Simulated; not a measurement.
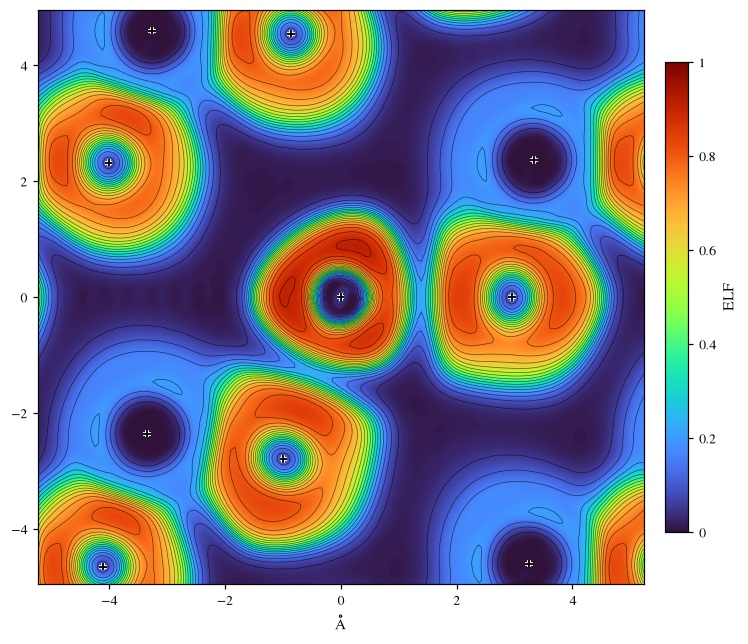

The ELF on a plane through atoms (crosses mark nuclei in the plane).

Method: DFT PBEsol, scalar-relativistic, plane waves, PAW.

Candidates:
A. HfZr$_{5}$Si$_{6}$O$_{24}$ (cell with a defect), a = 6.62 Å, b = 6.62 Å, c = 10.11 Å, α = 109.09°, β = 109.09°, γ = 90.00°. 
B. ZrSiO$_{4}$, a = 6.62 Å, b = 6.62 Å, c = 10.11 Å, α = 109.09°, β = 109.09°, γ = 90.00°. Space group I4₁/amd; a structure from a database of computed crystals, not necessarily the ambient phase.
C. BaZn$_{15}$Se$_{16}$ (cell with a defect), a = 9.76 Å, b = 9.76 Å, c = 9.76 Å, α = 109.47°, β = 109.47°, γ = 109.47°. 

Which candidate gave the map?

Answer. Candidate C: BaZn$_{15}$Se$_{16}$ on the (101̄) plane of the calculation cell, which holds Ba, Zn and Se. Zn–Se (2.40 Å): the ELF is about 0.60 at the midpoint. Ba–Se (2.96 Å): the ELF is about 0.25 at the midpoint (an ionic contact with no shared pair).

Wall time of the runs: PBEsol single point (36 atoms), 3.7 s; PBEsol relaxation (2 runs, 32 to 36 atoms), 10 to 97 s each. They ran on 8 threads of Arm Neoverse V1. Each time covers all that its run computed. The hosts were shared, and the program was a development build.
